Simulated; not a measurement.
GeSe₂ (space group I-42d, No. 122). Coordinates: the geometry relaxed with the program, DFT PBE, scalar-relativistic, plane waves, PAW.

```yaml
crystal:
  lattice:
    - [6.04242, 0.00000, 0.00000]
    - [0.00000, 6.04242, 0.00000]
    - [0.00000, 0.00000, 9.70285]
  atoms:
    - { symbol: Ge, position: [0.00000, 0.50000, 0.25000] }
    - { symbol: Ge, position: [0.00000, 0.00000, 0.00000] }
    - { symbol: Se, position: [0.25000, 0.26503, 0.37500] }
    - { symbol: Se, position: [0.76503, 0.25000, 0.12500] }
    - { symbol: Se, position: [0.23497, 0.75000, 0.12500] }
    - { symbol: Se, position: [0.75000, 0.73497, 0.37500] }
    - { symbol: Ge, position: [0.50000, 0.00000, 0.75000] }
    - { symbol: Ge, position: [0.50000, 0.50000, 0.50000] }
    - { symbol: Se, position: [0.75000, 0.76503, 0.87500] }
    - { symbol: Se, position: [0.26503, 0.75000, 0.62500] }
    - { symbol: Se, position: [0.73497, 0.25000, 0.62500] }
    - { symbol: Se, position: [0.25000, 0.23497, 0.87500] }
```

Describe how the polyhedra about Ge are linked (bonds: Ge–Se below 2.7 Å).

Ge: GeSe4 tetrahedron, sharing corners with four neighbours.

They form a three-dimensional framework of corner-sharing tetrahedra.

Centre to centre across a shared corner: 3.87 Å.

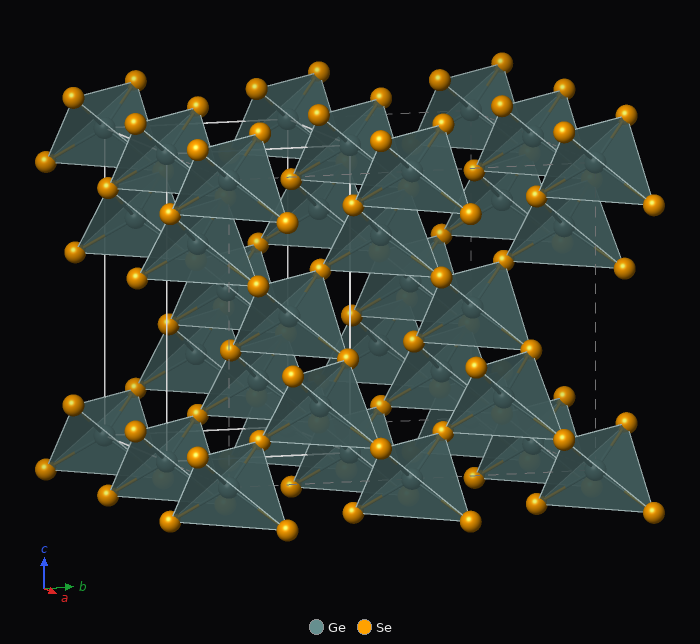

Polyhedra are drawn about Ge (bonds: Ge–Se below 2.7 Å); other atoms are plain spheres.

A run of the PBE cell relaxation behind this (6 atoms in its input) took 38 s of wall time on 4 threads of Arm Neoverse V1, with a peak memory of 0.67 GiB. Command: `dft run input.yaml --threads 4 --pin off --max-ram 9216MiB --backend cpu --events-out ev --progress --plain --runs-dir out`. The host was shared, and the program was a development build.
